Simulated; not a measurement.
# Sb (Fm-3m): notebook

Aim: see how the results for Sb move with the level of theory and the settings. Levels: LDA, PBEsol. Tasks: relaxation of cell and atoms.

Everything below comes from runs of the program. Logs are shortened: lines on timing, memory, paths and dates and some standing lists are left out, and cuts for length are marked.

## (1) The crystal as given

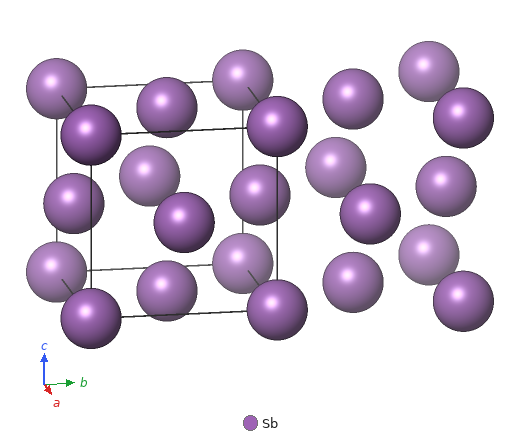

The structure, seen slightly off an axis (antimony purple).

This isn't the form of Sb at room conditions, which is rhombohedral.

## (2) Relaxation of cell and atoms, LDA

Input file input.yaml:

```yaml
crystal:
  lattice:
    - [0.0, 2.3712425216, 2.3712425216]
    - [2.3712425216, 0.0, 2.3712425216]
    - [2.3712425216, 2.3712425216, 0.0]
  atoms:
    - { symbol: Sb, position: [0.0, 0.0, 0.0] }
hamiltonian:
  xc: lda
  pseudopotentials: { kind: paw }
kpoints:
  mp_grid: { grid: [10, 10, 10] }
scf:
  occupations: { method: fermi_dirac, width: 0.05 }
output:
  forces: true
  stress: true
  eigenvalues: true
relax:
  f_tol: 0.01
  max_steps: 40
  cell: { stress_tol: 0.05 }
```

Potentials or basis: built-in PAW.

The run is started by

```console
$ dft run input.yaml --threads 2 --pin off --max-ram 5632MiB --backend cpu --events-out ev --progress --plain --runs-dir out
```

The program printed:

```text
Warning: RAYON_NUM_THREADS=2 ignored (pool sized by the plan → 2); use --threads N
Engine: dft, x86_64-unknown-linux-gnu
Pseudopotentials: kind: paw
Pseudopotential: Sb, paw, valence charge 15, recommended cutoff 420 eV (normal), Sb.paw
Functional definition: SPW92
  exchange = slater_x
  correlation = pw_c
Crystal: 1 atoms, lattice volume = 26.666 Å³
Basis set: ecut = 420 eV, 531 PW (Γ)
Bands: 12, of which v1, the nominal top of the filled ones, is band 8 counted from 1 (7 counted from 0)
Symmetry: 48 space group operations
Space group: Fm-3m (ITA 225), of the structure as read, at distance tolerance 3.0e-5 Å
k-points: 47 of 1000
Non-local potential: Sb, projectors of the file, l = 0: 2, l = 1: 2, l = 2: 2, l = 3: 2
PAW form: soft (Blöchl's): semilocal exchange-correlation on the pseudo side does not see the compensation charge
PAW frozen core: Sb, regenerated for the run's functional, and the local potential with it (the file was generated under x = pbe(κ = 0.804, μ = 0.2195149727645171), c = pbe(β = 0.06672455060314922))
PAW one-centre angular grid: Sb, 590 points (default); XC on 64 Gauss nodes
Initial density: superposition of atomic densities (neutral atoms: chi_scale 0, normalization atom), corrected by the library's trained network
Initial wavefunctions: pseudopotential atomic-orbital guess
Functional: x = slater, c = lda
SCF iter   1: F=—  HF=-6335.528870 eV  |F-HF|=—  |Δ(HF+E_count)|=         —  Δρ=6.62e-3  dr2=4.60e-3  ethr=1.77e-3  ⟨swp⟩=5.7  Hψ=3339  notcnv=0
preconditioner: auto → none  [metal: Δε(μ)=0.097 eV  Ē_g=12.676 eV  σ=0.050 eV  W_gap=0.45  n_scr=8 (ndim 8)  ℏωp=16.1 eV  f_vac=0.000  D(μ)=0.78/eV (n_scr^D=8)  sad-step TF]
SCF iter   2: F=—  HF=-6335.526715 eV  |F-HF|=—  |Δ(HF+E_count)|=   2.16e-3  Δρ=3.73e-3  dr2=1.50e-3  ethr=3.07e-5  ⟨swp⟩=1.7  Hψ=990  notcnv=0
SCF iter   3: F=—  HF=-6335.526140 eV  |F-HF|=—  |Δ(HF+E_count)|=   5.75e-4  Δρ=6.17e-4  dr2=8.80e-5  ethr=1.00e-5  ⟨swp⟩=2.0  Hψ=775  notcnv=0
SCF iter   4: F=—  HF=-6335.526085 eV  |F-HF|=—  |Δ(HF+E_count)|=   5.54e-5  Δρ=1.55e-4  dr2=6.44e-6  ethr=5.87e-7  ⟨swp⟩=2.0  Hψ=886  notcnv=0
SCF iter   5: F=—  HF=-6335.526082 eV  |F-HF|=—  |Δ(HF+E_count)|=   3.02e-6  Δρ=8.72e-5  dr2=1.83e-6  ethr=4.29e-8  ⟨swp⟩=2.0  Hψ=884  notcnv=0
SCF iter   6: F=-6335.526080 eV  HF=-6335.526080 eV  |F-HF|=9.62e-8  |Δ(HF+E_count)|=   1.24e-6  Δρ=1.76e-5  dr2=7.28e-8  ethr=6.67e-10  ⟨swp⟩=4.9  Hψ=2711  notcnv=0
SCF 1 converged in 6 iterations: F = -6335.526080 eV  dr2 = 7.28e-8
relax step   1: F+E_penalty+E_count = -6335.52608020 eV  Δ(F+E_penalty+E_count) = +0.000e0 eV  max|allowed force component| = 0.000e0 eV/Å  Δτ_max = 0.0000 Å  P = -2.306 GPa  Ω = 26.666 Å³  (6 SCF iters, dr2 threshold 1.00e-7 eV, accepted)
Crystal: 1 atoms, lattice volume = 25.346 Å³
Initial density: handed on by an earlier stage of this run
Initial wavefunctions: those handed on with the density
iter 1 solved again at ethr=3.28e-7 eV; its pass at ethr=3.10e-3 eV (dr2=4.92e-5 eV) is discarded
SCF iter   1: F=—  HF=-6335.532697 eV  |F-HF|=—  |Δ(HF+E_count)|=         —  Δρ=6.17e-4  dr2=5.38e-5  ethr=3.28e-7  ⟨swp⟩=2.3  Hψ=5377  notcnv=0
preconditioner: auto → none  [metal: Δε(μ)=0.081 eV  Ē_g=13.017 eV  σ=0.050 eV  W_gap=0.35  n_scr=8 (ndim 8)  ℏωp=16.5 eV  f_vac=0.000  D(μ)=0.89/eV (n_scr^D=8)]
SCF iter   2: F=—  HF=-6335.532711 eV  |F-HF|=—  |Δ(HF+E_count)|=   1.37e-5  Δρ=3.02e-4  dr2=1.00e-5  ethr=3.28e-7  ⟨swp⟩=2.2  Hψ=906  notcnv=0
SCF iter   3: F=—  HF=-6335.532720 eV  |F-HF|=—  |Δ(HF+E_count)|=   8.64e-6  Δρ=4.31e-5  dr2=2.46e-7  ethr=6.67e-8  ⟨swp⟩=1.0  Hψ=564  notcnv=0
SCF iter   4: F=-6335.532720 eV  HF=-6335.532720 eV  |F-HF|=1.05e-9  |Δ(HF+E_count)|=   1.26e-7  Δρ=4.54e-6  dr2=2.71e-9  ethr=6.67e-10  ⟨swp⟩=5.7  Hψ=2652  notcnv=0
SCF 2 converged in 4 iterations: F = -6335.532720 eV  dr2 = 2.71e-9
relax step   2: F+E_penalty+E_count = -6335.53271971 eV  Δ(F+E_penalty+E_count) = -6.640e-3 eV  max|allowed force component| = 0.000e0 eV/Å  Δτ_max = 0.0000 Å  P = +0.900 GPa  Ω = 25.346 Å³  energy of the carried Pulay correction = +3.639e-4 eV  (4 SCF iters, dr2 threshold 1.00e-7 eV, accepted)
Crystal: 1 atoms, lattice volume = 25.703 Å³
iter 1 solved again at ethr=5.10e-8 eV; its pass at ethr=3.10e-3 eV (dr2=7.65e-6 eV) is discarded
SCF iter   1: F=—  HF=-6335.533562 eV  |F-HF|=—  |Δ(HF+E_count)|=         —  Δρ=1.78e-4  dr2=4.60e-6  ethr=5.10e-8  ⟨swp⟩=3.0  Hψ=5204  notcnv=0
preconditioner: auto → none  [metal: Δε(μ)=0.058 eV  Ē_g=12.911 eV  σ=0.050 eV  W_gap=0.28  n_scr=8 (ndim 8)  ℏωp=16.4 eV  f_vac=0.000  D(μ)=0.89/eV (n_scr^D=8)]
SCF iter   2: F=—  HF=-6335.533563 eV  |F-HF|=—  |Δ(HF+E_count)|=   1.08e-6  Δρ=8.86e-5  dr2=8.35e-7  ethr=3.07e-8  ⟨swp⟩=2.0  Hψ=904  notcnv=0
SCF iter   3: F=-6335.533564 eV  HF=-6335.533564 eV  |F-HF|=5.92e-9  |Δ(HF+E_count)|=   7.23e-7  Δρ=1.31e-5  dr2=2.30e-8  ethr=6.67e-10  ⟨swp⟩=4.7  Hψ=2483  notcnv=0
SCF 3 converged in 3 iterations: F = -6335.533564 eV  dr2 = 2.30e-8
relax step   3: F+E_penalty+E_count = -6335.53356355 eV  Δ(F+E_penalty+E_count) = -8.438e-4 eV  max|allowed force component| = 0.000e0 eV/Å  Δτ_max = 0.0000 Å  P = -0.041 GPa  Ω = 25.703 Å³  energy of the carried Pulay correction = +2.637e-4 eV  (3 SCF iters, dr2 threshold 1.00e-7 eV, accepted)
Initial wavefunctions: pseudopotential atomic-orbital guess (no wavefunctions were taken with the density)
iter 1 solved again at ethr=2.89e-7 eV; its pass at ethr=3.10e-3 eV (dr2=4.34e-5 eV) is discarded
SCF iter   1: F=—  HF=-6335.533292 eV  |F-HF|=—  |Δ(HF+E_count)|=         —  Δρ=3.99e-5  dr2=6.92e-8  ethr=2.89e-7  ⟨swp⟩=2.9  Hψ=4725  notcnv=0
SCF iter   2: F=—  HF=-6335.533292 eV  |F-HF|=—  |Δ(HF+E_count)|=   5.84e-7  Δρ=1.85e-5  dr2=1.03e-8  ethr=4.61e-10  ⟨swp⟩=2.2  Hψ=894  notcnv=0
SCF iter   3: F=—  HF=-6335.533292 eV  |F-HF|=—  |Δ(HF+E_count)|=   1.97e-8  Δρ=2.73e-6  dr2=2.15e-10  ethr=6.88e-11  ⟨swp⟩=3.0  Hψ=937  notcnv=0
SCF iter   4: F=-6335.533292 eV  HF=-6335.533292 eV  |F-HF|=2.73e-12  |Δ(HF+E_count)|=  6.38e-10  Δρ=2.36e-7  dr2=5.38e-12  ethr=1.00e-12  ⟨swp⟩=4.4  Hψ=2766  notcnv=0
SCF 4 converged in 4 iterations: F = -6335.533292 eV  dr2 = 5.38e-12
relax step   4: F+E_penalty+E_count = -6335.53329230 eV  Δ(F+E_penalty+E_count) = +2.712e-4 eV  max|allowed force component| = 0.000e0 eV/Å  Δτ_max = 0.0000 Å  P = -0.039 GPa  Ω = 25.703 Å³  stress off target by 3.90e-2 GPa  SCF on the basis re-selected at this cell (its energy is not comparable with the rows above)  (4 SCF iters)
basis re-selected at this cell: Δ(F+E_penalty+E_count) = +2.712e-4 eV, ΔP = +0.002 GPa vs the last step (what re-selecting the basis moved, of the pressure what is left beyond the Pulay correction that the steps carried, after the strain that the cell walked since its last selection, with what the two solves' SCF thresholds leave and, on support functions, any second-order correction that the steps lacked; it is no measure of the basis error at this ecutwfc). This SCF's stress stands 3.90e-2 GPa from its target on what of the cell is left free (relax.cell.stress_tol is 5.00e-2 GPa) and its largest allowed force component is 0.00e0 eV/Å (relax.f_tol is 1.00e-2 eV/Å): within both
SCF converged after 4 iterations
Free energy (F): -6335.533292 eV
Harris-Foulkes:  -6335.533292 eV  (|F-HF|=2.73e-12)
Internal energy: -6335.526433 eV  (E = F + TS)
E sigma→0 (E₀):  -6335.529863 eV
Entropy (-TS):   -0.006859 eV (-6.859 meV/atom)
Fermi energy:    12.077240 eV
--- Per-component energies (eV) ---
  E_band       = -137.361239
  E_kinetic    = 208.768332
  E_local      = -1401.735985  (includes V_loc(G=0)·N_el)
  E_nonlocal   = 365.665999
  E_hartree    = 640.783825
  E_xc         = -138.502079
  E_vxc        = -98.112554  (∫ρ·V_xc dr)
  E_paw        = -4425.627466  (= ΣΔE_a)
  E_vpaw       = -493.514752  (= ΣTr[D̂ρ^β])
  E_aug_tail   = -0.000002  (compensation charges beyond the density's cutoff)
  E_ewald      = -1585.437879
  E_core_change = 0.558824  (= ΣΔE_core)
  E_smearing   = -0.006859  (= −TS)
  E_closure    = 0.000000  (closes the sum)
  Σ components = -6335.533292   (vs F -6335.533292, Δ=0.00e0)
--- Forces (eV/Å), atoms counted from 1 ---
  atom   1  Sb    -0.00000000     0.00000000     0.00000000
  max |Σ_I F_I| component: 8.55e-31 eV/Å
--- Stress (GPa, compression-positive) ---
       -0.039046       0.000000       0.000000
        0.000000      -0.039046      -0.000000
        0.000000       0.000000      -0.039046
  P = ⅓ Tr σ = -0.0390 GPa (-0.390 kbar)
--- Band table (eV; the first three rows and the last of 47) ---
  k-point 0: bands = ["-17.1002", "-17.1002", "-17.1002", "-17.0537", "-17.0537", "-1.2198", "17.6714", "17.6714", "17.6714", "22.4018", "22.9027", "22.9027"]
  k-point 1: bands = ["-17.0991", "-17.0954", "-17.0954", "-17.0534", "-17.0534", "-1.0136", "15.9056", "17.4113", "17.4113", "21.3544", "23.3585", "23.3585"]
  k-point 2: bands = ["-17.0964", "-17.0881", "-17.0881", "-17.0473", "-17.0473", "-0.3989", "12.8273", "16.8691", "16.8691", "20.8561", "23.6891", "23.6891"]
  k-point 46: bands = ["-17.0953", "-17.0864", "-17.0480", "-17.0298", "-16.9939", "4.6974", "8.1621", "9.5750", "10.6531", "20.9018", "21.6560", "25.3542"]
--- Relaxed structure (3 steps of the walk, 3 accepted, 1 SCFs on fresh bases) ---
  F+E_penalty+E_count = -6335.53329230 eV   max|allowed force component| = 0.000e0 eV/Å   (the final SCF, on the basis selected at the relaxed cell)
  cell:  # Å, volume = 25.7030 Å³
    - [-1.3247967285528534e-33, 2.3423477505811974, 2.3423477505811974]
    - [2.3423477505811974, -1.4139657391285263e-33, 2.3423477505811974]
    - [2.3423477505811974, 2.3423477505811974, -4.967987732073199e-34]
  atoms:
    - { symbol: Sb, position: [0.0, 0.0, 0.0] }
```

Wall time 3.9 s (2 threads of Intel Xeon Platinum 8259CL at 2.50GHz (Skylake/Cascade Lake), shared host); peak memory 0.43 GiB.

What came out:

```yaml
Free_energy: -6335.5333 eV
Relaxed_volume: 25.70 Å³/atom
Relaxed_cell: a = 3.313 Å, b = 3.313 Å, c = 3.313 Å, α = 60.00°, β = 60.00°, γ = 60.00°
Space_group_after_relaxing_to_0.05_Å: Fm-3m (No. 225)
Energy_gained_by_relaxing: 7.2 meV/atom
Ionic_steps: 4
Pressure_after_relaxing: 0.0 GPa
Band_gap_on_the_k_mesh: none (metal or under the smearing width)
```

Step by step:
```
step  energy change (eV)  largest force (eV/Å)  volume (Å³)
   1              0.0000                0.0000        26.67
   2             -0.0066                0.0000        25.35
   3             -0.0075                0.0000        25.70
   4             -0.0072                0.0000        25.70
```

Final structure:
```xyz
1
Lattice="0.0000 2.3423 2.3423 2.3423 0.0000 2.3423 2.3423 2.3423 0.0000" Properties=species:S:1:pos:R:3 pbc="T T T"
Sb    0.0000    0.0000    0.0000
```

Levels at points of the mesh, in eV from the Fermi level:
| k point | band 3 | band 4 | band 5 | band 6 | band 7 | band 8 | band 9 | band 10 | band 11 | band 12 |
| --- | --- | --- | --- | --- | --- | --- | --- | --- | --- | --- |
| (0.00, 0.00, 0.00) | -29.18 | -29.13 | -29.13 | -13.30 | 5.59 | 5.59 | 5.59 | 10.32 | 10.83 | 10.83 |
| (0.00, 0.00, -0.50) | -29.17 | -29.08 | -29.08 | -9.32 | -6.04 | 3.82 | 3.82 | 8.77 | 9.74 | 9.76 |
| (0.00, -0.50, -0.50) | -29.09 | -29.07 | -29.07 | -7.60 | -5.11 | 0.40 | 0.40 | 4.33 | 4.82 | 19.24 |

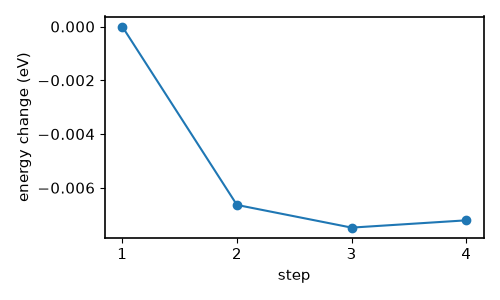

Energy along the run.

Caveat: the plane-wave basis is chosen anew once the cell has moved, so the energies of steps on either side of that aren't comparable; the PAW data sets come from PBE, with cores solved anew for the run's functional, which leaves a small shift of forces and pressure. Spin-orbit coupling is left out, which matters for the levels of Sb.

## (3) Relaxation of cell and atoms, PBEsol

input.yaml: that of step 2 with these lines changed.

```diff
@@ -8,3 +8,3 @@
 hamiltonian:
-  xc: lda
+  xc: pbesol
   pseudopotentials: { kind: paw }
@@ -18,2 +18,6 @@
   eigenvalues: true
+  write_density: true
+  write_potential: true
+  elf: true
+  volumetric_format: npy
 relax:
```

Potentials or basis: built-in PAW.

The run is started by

```console
$ dft run input.yaml --threads 2 --pin off --max-ram 5632MiB --backend cpu --events-out ev --progress --plain --runs-dir out
```

Wall time 4.2 s (2 threads of Intel Xeon Platinum 8259CL at 2.50GHz (Skylake/Cascade Lake), shared host); peak memory 0.44 GiB.

Results (log left out):

```yaml
Free_energy: -6407.8195 eV
Relaxed_volume: 26.15 Å³/atom
Relaxed_cell: a = 3.332 Å, b = 3.332 Å, c = 3.332 Å, α = 60.00°, β = 60.00°, γ = 60.00°
Space_group_after_relaxing_to_0.05_Å: Fm-3m (No. 225)
Energy_gained_by_relaxing: 2.0 meV/atom
Ionic_steps: 4
Pressure_after_relaxing: 0.0 GPa
Band_gap_on_the_k_mesh: none (metal or under the smearing width)
```

Step by step:
```tsv
step	energy change (eV)	largest force (eV/Å)	volume (Å³)
1	0.0000	0.0000	26.67
2	-0.0020	0.0000	25.97
3	-0.0021	0.0000	26.15
4	-0.0020	0.0000	26.15
```

Final structure:
```yaml
crystal:
  lattice:
    - [0.00000, 2.35577, 2.35577]
    - [2.35577, 0.00000, 2.35577]
    - [2.35577, 2.35577, 0.00000]
  atoms:
    - { symbol: Sb, position: [0.00000, 0.00000, 0.00000] }
```

Levels at points of the mesh, in eV from the Fermi level:
| k point | band 4 | band 5 | band 6 | band 7 | band 8 | band 9 | band 10 | band 11 |
| --- | --- | --- | --- | --- | --- | --- | --- | --- |
| (0.00, 0.00, 0.00) | -29.17 | -29.17 | -13.14 | 5.56 | 5.56 | 5.56 | 10.20 | 10.67 |
| (0.00, 0.00, -0.50) | -29.12 | -29.12 | -9.21 | -5.98 | 3.80 | 3.80 | 8.59 | 9.61 |
| (0.00, -0.50, -0.50) | -29.11 | -29.11 | -7.51 | -5.05 | 0.41 | 0.41 | 4.22 | 4.71 |

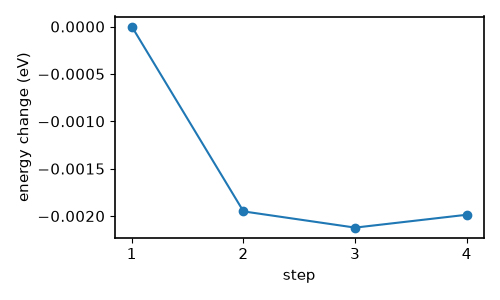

Energy along the run.

The maps below are laid out on the conventional cell.

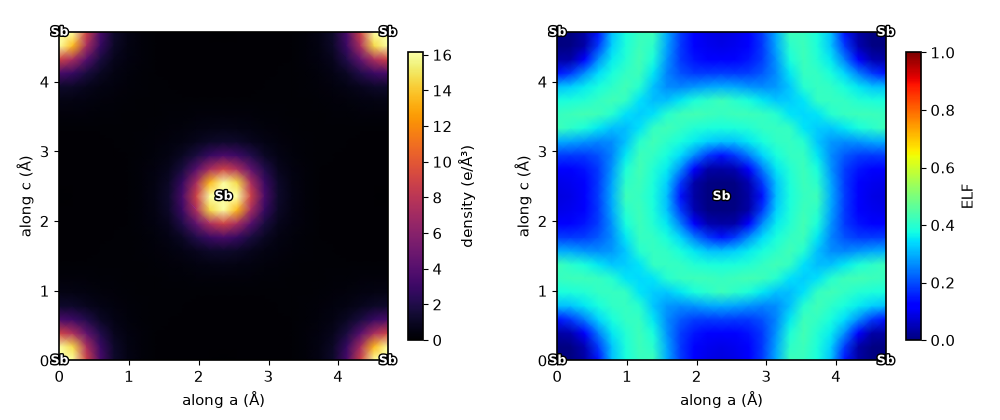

Density (left) and ELF (right) in the ac plane at y = 0.000 (fractional), which holds Sb. Only atoms in the plane are labelled; the density scale stops at 16.13 e/Å³. Both are smooth PAW fields of the valence electrons: close to the nuclei they are not physical.

Caveat: the plane-wave basis is chosen anew once the cell has moved, so the energies of steps on either side of that aren't comparable; the PAW data sets come from PBE, with cores solved anew for the run's functional, which leaves a small shift of forces and pressure. Spin-orbit coupling is left out, which matters for the levels of Sb.
